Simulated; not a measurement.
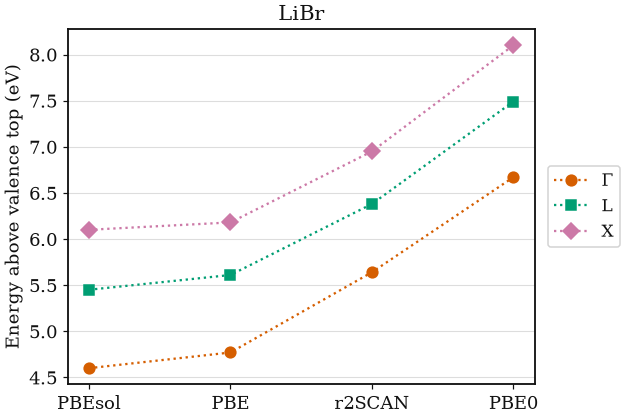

Lowest conduction level at each named k point, counted from the valence-band top at Γ, by several methods on one cell of rocksalt LiBr, space group Fm-3m, 2 atoms in the primitive cell, volume scaled by a factor 1.04; cubic a = 5.574 Å. All runs are without spin-orbit coupling and carry no moments.

| method | program | Γ (eV) | L (eV) | X (eV) |
| --- | --- | --- | --- | --- |
| PBEsol | LAPW | 4.60 | 5.45 | 6.10 |
| PBE | LAPW | 4.77 | 5.61 | 6.18 |
| r2SCAN | LAPW | 5.64 | 6.38 | 6.95 |
| PBE0 | unnamed code | 6.67 | 7.49 | 8.10 |

Question: One method is left out: HSE06. Predict its row. It was run as: HSE06, built-in PAW, 6×6×6 k mesh, 420 eV cutoff, Fermi-Dirac smearing of 0.05 eV.

Answer: HSE06 screens off the long-range part of PBE0's exact exchange, so it lies between PBE and PBE0, here 0.69 eV under PBE0 at Γ. HSE06 gives 5.98 eV at Γ, 6.79 eV at L and 7.38 eV at X, which is +1.21 eV from PBE at Γ.

Question: How do the methods rank at Γ?

Answer: From low to high: PBEsol 4.60, PBE 4.77, r2SCAN 5.64, HSE06 5.98, PBE0 6.67 eV.

Question: Do the methods agree on which of these conduction levels is lowest?

Answer: Yes: all put it at Γ.

Settings. PBEsol: all-electron LAPW, 8×8×8 k mesh, Fermi-Dirac smearing of 0.05 eV. PBE: all-electron LAPW, 8×8×8 k mesh, Fermi-Dirac smearing of 0.05 eV. r2SCAN: all-electron LAPW, 8×8×8 k mesh, Fermi-Dirac smearing of 0.05 eV. PBE0: built-in PAW, 6×6×6 k mesh, 420 eV cutoff, Fermi-Dirac smearing of 0.05 eV.

These are five of the 7 methods that were run on this cell. The runs come from different bases and meshes, which adds differences of its own. Spin-orbit coupling is left out, which matters for Br. LDA, GGA and most meta-GGA functionals understate gaps. HSE06 and PBE0: the PAW data sets were made with another functional.

Wall times with 2 atoms in the input: r2SCAN single point, 2.9 s on one thread; PBEsol single point, 3.3 s on one thread; PBE single point, 3.3 s on one thread; PBE0 single point, 8.5 s on one NVIDIA H100 GPU, with 2 threads; HSE06 single point, 12 s on one NVIDIA H100 GPU, with 2 threads. They ran on 1 to 2 threads of various AMD EPYC, Arm Neoverse and Intel Xeon processors, plus one NVIDIA H100 GPU for 2 of the runs. Each time covers all that its run computed. The hosts were shared, and the program was a development build.
